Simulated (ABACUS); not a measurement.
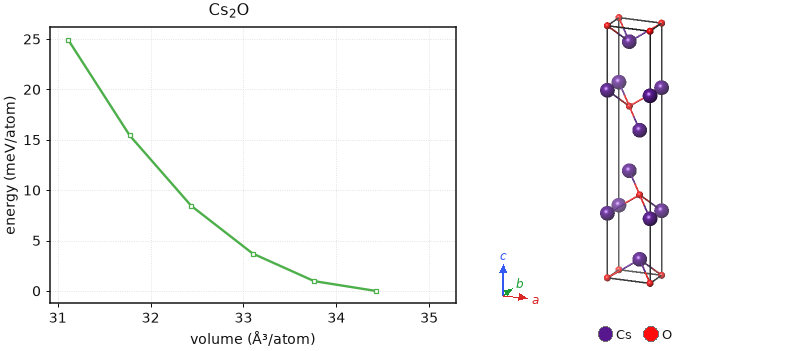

The picture above shows the energy against volume for Cs₂O, space group R-3m (No. 166). The conventional cell is drawn beside the plot.

The given structure:
```
CELL_PARAMETERS angstrom
2.12800 1.22860 6.33000
-2.12800 1.22860 6.33000
0.00000 -2.45720 6.33000
ATOMIC_POSITIONS crystal
Cs 0.74400 0.74400 0.74400
Cs 0.25600 0.25600 0.25600
O 0.00000 0.00000 0.00000
```

Computed with ABACUS 3.10.1: DFT in plane waves or numerical atomic orbitals with pseudopotentials, no spin polarisation; energies at scaled volumes of the given cell, shape and fractions fixed, counted from the fit's minimum, third-order Birch-Murnaghan fit. Level: PBE.

- k mesh: 7×7×7
- occupations: Fermi–Dirac
- smearing width: 0.05 eV
- potentials: PseudoDojo NC SR 0.4.1 PBE standard
- wave cutoff: 1143 eV
- density cutoff: 4572 eV
- program settings: basis pw

The point at volume 35.09 Å³/atom is left out of the plot. What does the calculation give there?

```json
{"volume (Å³/atom)": "35.09", "energy (meV/atom)": "0.64"}
```

Limits of the calculation: the atomic fractions, and in a volume scan the shape, are frozen while scaling, which makes layered, chain and framework solids too stiff.

Run times: 8 timed runs behind this (PBE equation of state; inputs of 3 atoms) needed 2.5 to 20 min of wall time each (median 2.8 min), on 4 MPI ranks of Intel Xeon Platinum 8259CL (Skylake/Cascade Lake). Launch command: `OMP_NUM_THREADS=1 mpirun -np 4 abacus > log`. The hosts were shared with other jobs, which can slow a run.
